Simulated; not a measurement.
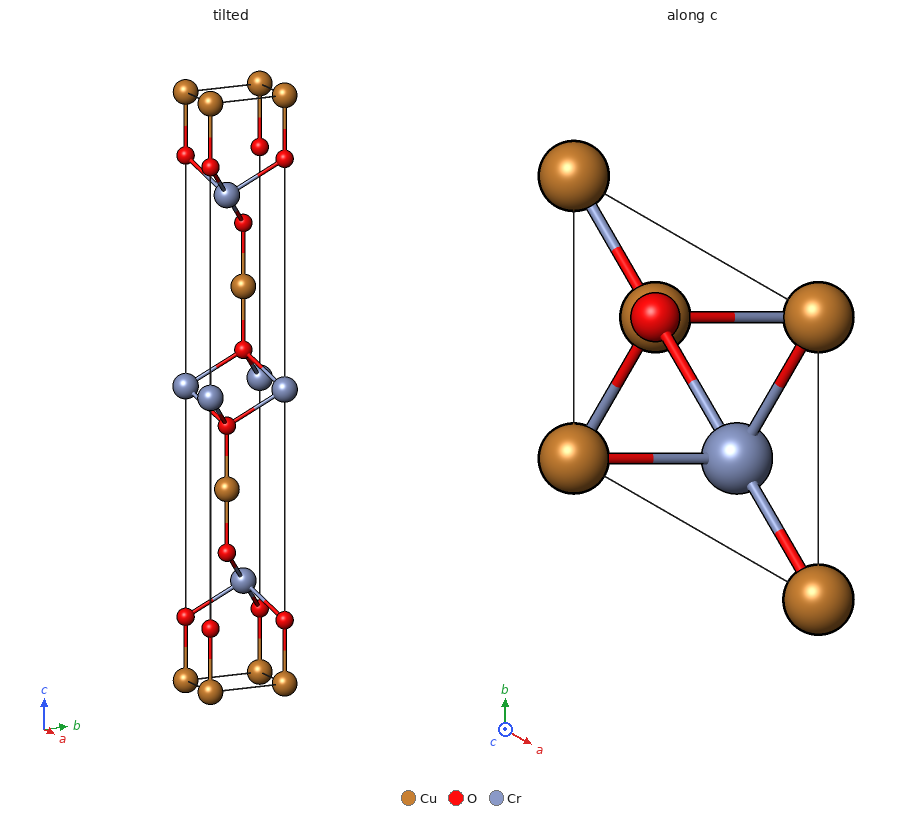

The crystal in a ball-and-stick representation, seen slightly off an axis and along the c axis. The parallelepiped is the conventional unit cell.

Connected in the drawing: Cr–O up to 2.51 Å, Cu–O up to 2.33 Å (cut-off distances).

Determine the stoichiometry.

CrCuO$_{2}$. The cell holds 3 Cr, 3 Cu, 6 O, counting shared atoms by their share.

What kind of lattice is this?

Rhombohedral (trigonal R) lattice; the crystal system is trigonal.

How many neighbours does O have, and of what kind?

Three Cr and one Cu in a distorted tetrahedral arrangement.

Starting structure: a structure as deposited in the Crystallography Open Database. Earlier steps of the study may have refined or changed the cell and positions. A calculation with the program used it as input.

At this level of theory the cell isn't at rest (compressed, at 11 GPa), so its distances can differ from those at equilibrium, the more so the softer the solid.

The run behind this (4 atoms in its input) took 60 s of wall time on 2 threads (processor not recorded). The program was a development build.
